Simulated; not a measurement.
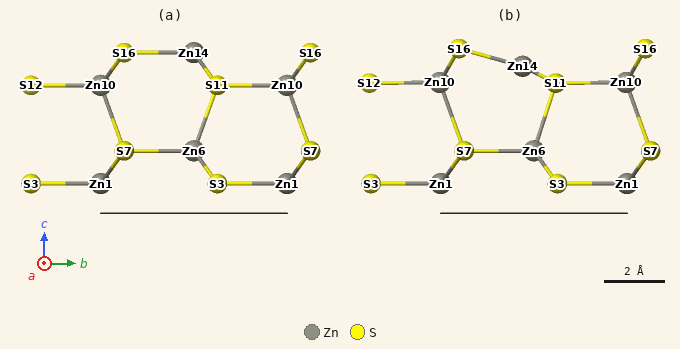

The structure of a slab of composition ZnS (cut from the P6_3mc phase) before (left) and after (right) a constrained relaxation, at one scale.

The picture is a ball-and-stick view of the cell of the calculation, outlined in the plane, without the vacuum (origin shifted), seen along the a axis.

Case: clean slab, lower planes held. The slab is the (1 0 0) face of ZnS. 8 atoms are held fixed.

Method: DFT PBE+D3(BJ), scalar-relativistic, plane waves, PAW. Set-up: plane-wave cutoff 420 eV; k-point mesh 2 × 3 × 1; occupations gaussian; smearing width 0.05 eV; no spin polarisation; dipole correction; atoms relaxed in a fixed cell; force threshold 0.03 eV/Å; at most 70 steps.

> What changed between the two?

The largest moves, 0.59 Å, are those of Zn atoms. By element the largest moves are Zn 0.59 Å, S 0.22 Å. The lattice vectors keep their values. Some distances before and after: S–Zn 2.331 → 2.210 Å, S–Zn 2.328 → 2.429 Å, S–Zn 2.328 → 2.268 Å, S–Zn 2.328 → 2.383 Å. Among the angles between lasting bonds that change: Zn–S–Zn 109.2° → 94.9°, S–Zn–S 109.8° → 122.5°, Zn–S–Zn 109.8° → 97.9°. The energy falls by 0.940 eV per cell of the calculation in 4 geometry steps. Largest force component left free by the constraints: 1.2 eV/Å at the start, 0.016 eV/Å at the end. The run took 69 s on 4 threads of Intel(R) Xeon(R) Platinum 8488C (Sapphire Rapids) (shared host), peak memory 1.7 GiB.
